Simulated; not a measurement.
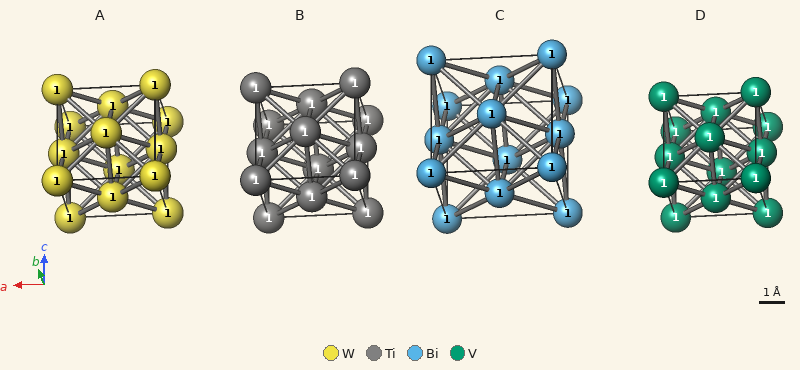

One structure type (space group Fm-3m for the parent) with different elements on its sites, each relaxed in cell and atoms to zero pressure (within 0.1 GPa). The picture is a ball-and-stick view of the conventional cell (4 times the calculation's cell), seen from a free direction. Lengths and directions refer to the drawn axes.

All numbers below come from an electronic-structure code, DFT PBEsol, scalar-relativistic, plane waves, PAW. Set-up: plane-wave cutoff 420 eV; occupations gaussian; smearing width 0.1 eV; no spin polarisation. The k-mesh is chosen for each cell (18×18×18, 14×14×14).

**Give the formulas, and rank the crystals by volume per atom, smallest first.**

D = V (13.4 Å³), A = W (16.0 Å³), B = Ti (16.7 Å³), C = Bi (30.2 Å³).

Run times: 4 of the runs behind this (PBEsol cell relaxation) took 5 to 9.4 s of wall time each, on one thread (processor not recorded). The program was a development build.
